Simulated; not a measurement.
Given this structure:

```
CELL_PARAMETERS angstrom
10.21700 0.00000 0.00000
0.00000 7.95790 0.00000
0.00000 0.00000 4.95650
ATOMIC_POSITIONS crystal
Si 0.89719 0.35797 0.50019
Si 0.10281 0.64203 0.50019
Si 0.10281 0.85797 0.00019
Si 0.89719 0.14203 0.00019
O 0.91936 0.19108 0.31526
O 0.08064 0.80892 0.31526
O 0.08064 0.69108 0.81526
O 0.91936 0.30892 0.81526
O 0.75000 0.43173 0.45437
O 0.25000 0.56827 0.45437
O 0.00000 0.50000 0.40931
O 0.00000 0.00000 0.90931
Si 0.39719 0.85797 0.00019
Si 0.60281 0.14203 0.00019
Si 0.60281 0.35797 0.50019
Si 0.39719 0.64203 0.50019
O 0.41936 0.69108 0.81526
O 0.58064 0.30892 0.81526
O 0.58064 0.19108 0.31526
O 0.41936 0.80892 0.31526
O 0.25000 0.93173 0.95437
O 0.75000 0.06827 0.95437
O 0.50000 0.00000 0.90931
O 0.50000 0.50000 0.40931
```

Q: Say what kind of structure these coordinates give.

A: The formula is SiO2. It belongs to space group Ima2 (No. 46) and has a body-centred orthorhombic lattice. Atoms per cell: 24 (8 Si, 16 O). The polyhedra are SiO4 tetrahedra; they share corners. Each Si has four O in a tetrahedral arrangement at 1.61 to 1.63 Å. O is linked to two Si in a bent arrangement at 1.61 to 1.63 Å. The bonds build a three-dimensional framework.

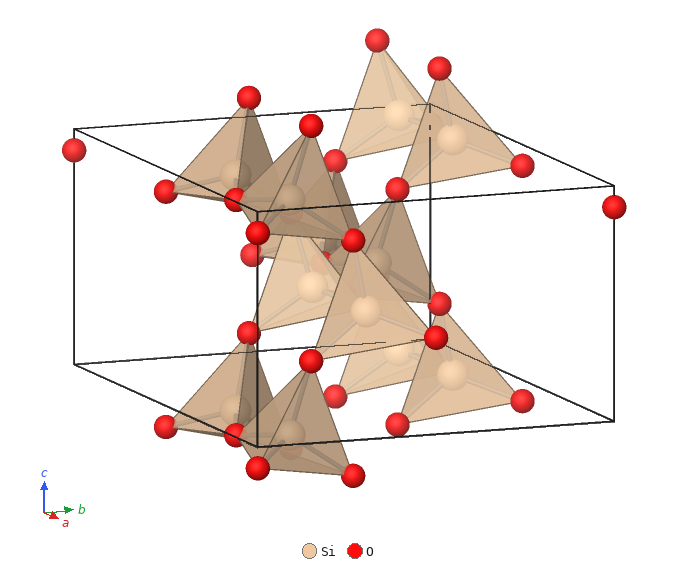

This polyhedral model is shown slightly off an axis. One conventional unit cell is framed, with atoms on its boundary repeated. A few atoms beyond the faces are included. Colours: silicon light orange, oxygen red.

It derives from a structure as deposited in the Crystallography Open Database. The atoms were relaxed in a fixed cell with the program, DFT, PBE, plane-wave PAW, scalar-relativistic.

Cost: the run behind this (12 atoms in its input) needed 59 s on one thread of Arm Neoverse V2. Launch command: `dft run input.yaml --threads 1 --pin off --max-ram 2560MiB --backend cpu --events-out ev --progress --plain --runs-dir out`. The host was shared, so the time is rough. The program was a development build.
